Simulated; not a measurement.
**Cu: a changed input and its effect**

System: Cu (Pmmn, 2 atoms in the cell).
Method of run A: DFT LDA, scalar-relativistic, plane waves, PAW, no spin polarisation.

The structure derives from an entry of the Crystallography Open Database. Text and figures count atoms from 1; the logs count them from 0 in places.

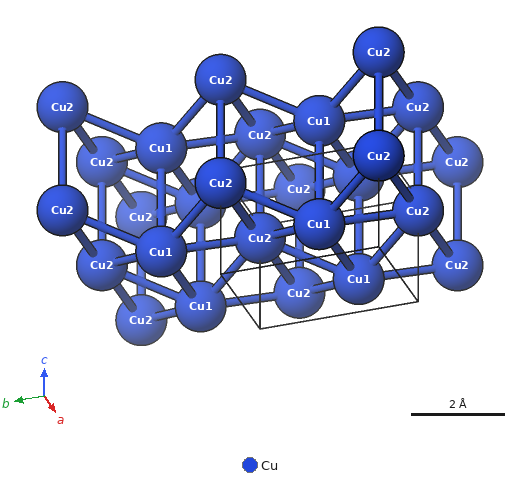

Fig. 1: The structure as given in the input (ball-and-stick view of the cell of the calculation, set on other vectors, repeated 2 × 2 × 2, seen at an oblique angle; atoms are numbered from 1 in the order of the input). An atom can appear more than once, as a periodic image.

**Input, run A**
```yaml
crystal:
  lattice:
    - [0.0, -1.8075, -1.8075]
    - [0.0, 1.8075, -1.8075]
    - [3.615, 0.0, 0.0]
  atoms:
    - { symbol: Cu, position: [0.6173621214, 0.5, 0.5] }
    - { symbol: Cu, position: [-0.1173621214, 0.0, 0.0] }
basis:
  ecutwfc: 420
kpoints:
  mp_grid: { grid: [18, 18, 14] }
hamiltonian:
  xc: lda
scf:
  occupations: { method: gaussian, width: 0.15 }
output:
  forces: true
  stress: true
  eigenvalues: true
```

Launched with:
```bash
dft run input.yaml --threads 2 --pin off --max-ram 5120MiB --backend cpu --events-out ev --progress --plain --runs-dir out
```

Hardware: 2 threads of Intel Xeon @ 2.50GHz (Skylake/Cascade Lake), 32 GiB of memory available, shared host.

**Output, shortened to warnings, some set-up lines, iterations and results (run A)**
```
Basis set: ecut = 420 eV, 481 PW (Γ)
Symmetry: 8 space group operations
k-points: 800 of 4536
Initial density: superposition of atomic densities (neutral atoms: chi_scale 0, normalization atom), corrected by the library's trained network
[...]
SCF iter   1: F=—  HF=-13110.927700 eV  |F-HF|=—  |Δ(HF+E_count)|=         —  Δρ=2.46e-2  dr2=6.47e-2  ethr=1.77e-3  ⟨swp⟩=5.0  Hψ=67661  notcnv=0
SCF iter   2: F=—  HF=-13110.912244 eV  |F-HF|=—  |Δ(HF+E_count)|=   1.55e-2  Δρ=4.73e-3  dr2=2.07e-3  ethr=1.70e-4  ⟨swp⟩=2.1  Hψ=34375  notcnv=0  defer=106
SCF iter   3: F=—  HF=-13110.911726 eV  |F-HF|=—  |Δ(HF+E_count)|=   5.18e-4  Δρ=1.75e-3  dr2=2.49e-4  ethr=5.44e-6  ⟨swp⟩=1.2  Hψ=18516  notcnv=0  defer=106
SCF iter   4: F=—  HF=-13110.911632 eV  |F-HF|=—  |Δ(HF+E_count)|=   9.36e-5  Δρ=1.04e-4  dr2=1.58e-6  ethr=6.56e-7  ⟨swp⟩=2.0  Hψ=27079  notcnv=0  defer=106
SCF iter   5: F=—  HF=-13110.911629 eV  |F-HF|=—  |Δ(HF+E_count)|=   3.53e-6  Δρ=1.42e-5  dr2=1.48e-8  ethr=4.17e-9  ⟨swp⟩=2.0  Hψ=28653  notcnv=0  defer=106
SCF iter   6: F=-13110.911629 eV  HF=-13110.911629 eV  |F-HF|=2.11e-10  |Δ(HF+E_count)|=   1.86e-8  Δρ=7.45e-7  dr2=8.84e-11  ethr=3.89e-11  ⟨swp⟩=3.1  Hψ=74190  notcnv=0
SCF 1 converged in 6 iterations: F = -13110.911629 eV  dr2 = 8.84e-11
SCF converged after 6 iterations
Free energy (F): -13110.911629 eV
Harris-Foulkes:  -13110.911629 eV  (|F-HF|=2.11e-10)
Internal energy: -13110.905980 eV  (E = F + TS)
E sigma→0 (E₀):  -13110.908804 eV
Entropy (-TS):   -0.005649 eV (-2.825 meV/atom)
Fermi energy:    16.340543 eV
--- Per-component energies (eV) ---
  E_band       = -730.845473
  E_kinetic    = 602.562622
  E_local      = -8237.637944  (includes V_loc(G=0)·N_el)
  E_nonlocal   = 788.871820
  E_hartree    = 3625.719269
  E_xc         = -178.742389
  E_vxc        = -231.827113  (∫ρ·V_xc dr)
  E_paw        = -3186.628661  (= ΣΔE_a)
  E_vpaw       = -904.254167  (= ΣTr[D̂ρ^β])
  E_aug_tail   = 0.000417  (compensation charges beyond the density's cutoff)
  E_ewald      = -6525.950435
  E_core_change = 0.899320  (= ΣΔE_core)
  E_smearing   = -0.005649  (= −TS)
  E_closure    = 0.000000  (closes the sum)
  Σ components = -13110.911629   (vs F -13110.911629, Δ=0.00e0)
--- Forces (eV/Å), atoms counted from 1 ---
  atom   1  Cu     0.00000000     0.91502101     0.91502101
  atom   2  Cu     0.00000000    -0.91502101    -0.91502101
  max |Σ_I F_I| component: 3.33e-16 eV/Å
--- Stress (GPa, compression-positive) ---
       11.423790       0.000000       0.000000
        0.000000      -7.614050      -6.761118
        0.000000      -6.761118      -7.614050
  P = ⅓ Tr σ = -1.2681 GPa (-12.681 kbar)
```

The input of run B differs as follows (lines with − go, lines with + come):
```diff
-    - { symbol: Cu, position: [0.6173621214, 0.5, 0.5] }
-    - { symbol: Cu, position: [-0.1173621214, 0.0, 0.0] }
+    - { symbol: Cu, position: [0.3973081438, 0.5, 0.5] }
+    - { symbol: Cu, position: [0.1026918562, 0.0, 0.0] }
+  algorithm: direct_min
+accuracy: low
```

How does run B compare with run A?

With the same functional and potentials, run B lies 47.4 meV per atom lower (other lines of the input change too). The pressure goes from −1.27 to −3.57 GPa. The largest force goes from 1.294 to 1.225 eV/Å. On the same kind of shared host run B took about 3.3 times as long.

**Output, shortened to warnings, some set-up lines, iterations and results (run B)**
```
Basis set: ecut = 420 eV, 481 PW (Γ)
Symmetry: 8 space group operations
k-points: 800 of 4536
Initial density: superposition of atomic densities (neutral atoms: chi_scale 0, normalization atom), corrected by the library's trained network
[...]
SCF iter   1: F=—  HF=-13111.022670 eV  |F-HF|=—  |Δ(HF+E_count)|=         —  Δρ=2.46e-2  dr2=6.48e-2  ethr=1.77e-3  ⟨swp⟩=7.1  Hψ=76176  notcnv=0
SCF iter   2: F=—  HF=-13111.018676 eV  |F-HF|=—  |Δ(HF+E_count)|=   3.99e-3  Δρ=1.58e-2  dr2=2.85e-2  ethr=1.71e-4  ⟨swp⟩=4.0  Hψ=52500  notcnv=0  defer=4
SCF iter   3: F=—  HF=-13111.006351 eV  |F-HF|=—  |Δ(HF+E_count)|=   1.23e-2  Δρ=2.07e-4  dr2=1.03e-5  ethr=2.12e-8  ⟨swp⟩=4.0  Hψ=95804  notcnv=0  defer=2
SCF iter   4: F=-13111.006347 eV  HF=-13111.006347 eV  |F-HF|=2.77e-8  |Δ(HF+E_count)|=   4.20e-6  Δρ=8.98e-6  dr2=2.40e-8  ethr=2.12e-8  ⟨swp⟩=2.0  Hψ=33737  notcnv=0  …
SCF 1 converged in 4 iterations: F = -13111.006347 eV  dr2 = 2.40e-8
  Residual-converged pass: ⟨swp⟩=4.0  Hψ=57487  notcnv=0  max |occ|·‖R‖ = 6.4e-6 eV (tolerance 6.7e-6 eV)  dr2=4.21e-8  dr2_onsite=1.61e-8  max |Δocc| = 8.5e-9
SCF converged after 4 iterations
Stability not checked: this state was not tested for a lower state beside it, because a direct minimisation reached the state, and no test of it is asked (direct_minimisation; see scf.lower_state_search)
Free energy (F): -13111.006347 eV
Harris-Foulkes:  -13111.006347 eV  (|F-HF|=2.77e-8)
Internal energy: -13111.000266 eV  (E = F + TS)
E sigma→0 (E₀):  -13111.003306 eV
Entropy (-TS):   -0.006081 eV (-3.041 meV/atom)
Fermi energy:    16.344001 eV
--- Per-component energies (eV) ---
  E_band       = -730.255422
  E_kinetic    = 602.221676
  E_local      = -8211.079153  (includes V_loc(G=0)·N_el)
  E_nonlocal   = 788.664069
  E_hartree    = 3612.862858
  E_xc         = -178.638141
  E_vxc        = -231.689700  (∫ρ·V_xc dr)
  E_paw        = -3186.529391  (= ΣΔE_a)
  E_vpaw       = -904.106183  (= ΣTr[D̂ρ^β])
  E_aug_tail   = 0.000442  (compensation charges beyond the density's cutoff)
  E_ewald      = -6539.401946
  E_core_change = 0.899320  (= ΣΔE_core)
  E_smearing   = -0.006081  (= −TS)
  E_closure    = 0.000000  (closes the sum)
  Σ components = -13111.006347   (vs F -13111.006347, Δ=0.00e0)
--- Forces (eV/Å), atoms counted from 1 ---
  atom   1  Cu     0.00000000    -0.86631378    -0.86631378
  atom   2  Cu     0.00000000     0.86631378     0.86631378
  max |Σ_I F_I| component: 0.00e0 eV/Å
--- Stress (GPa, compression-positive) ---
        6.408476       0.000000       0.000000
        0.000000      -8.556181      -5.392876
        0.000000      -5.392876      -8.556181
  P = ⅓ Tr σ = -3.5680 GPa (-35.680 kbar)
```

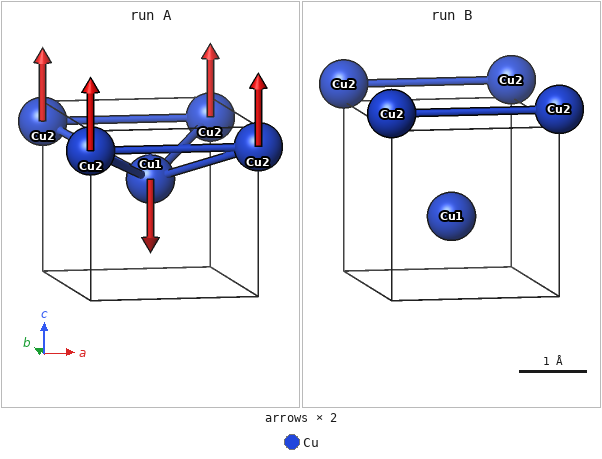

Fig. 2: The two input geometries at one scale (ball-and-stick view of the cell of the calculation, set on other vectors, seen slightly off an axis). The red arrows on the first give the shifts of the atoms relative to the cell, with their mean removed, magnified 2 times. The largest moves, 0.56 Å, are those of Cu1 and Cu2. (The mean shift of all atoms is removed.) The lattice vectors keep their values. Among the contacts that change: Cu1–Cu2 2.903 → 2.338 Å.

**The two runs side by side**

| quantity | run A | run B |
| --- | --- | --- |
| outcome | converged | converged |
| free energy per atom (eV) | −6555.4558 | −6555.5032 |
| energy per atom, smearing taken to zero (eV) | −6555.4544 | −6555.5017 |
| gap on the mesh (eV) | 0.00 | 0.00 |
| pressure (GPa) | −1.27 | −3.57 |
| largest force (eV/Å) | 1.294 | 1.225 |
| SCF iterations | 6 | – |
| irreducible k-points | 800 | 800 |
| plane waves at Γ | 481 | 481 |
| wall time (shared host) | 9.6 s | 31 s |

For run B: These settings are looser than, or depart from, a standard set-up, so the numbers are not reference values for this system. The input asks for low accuracy.
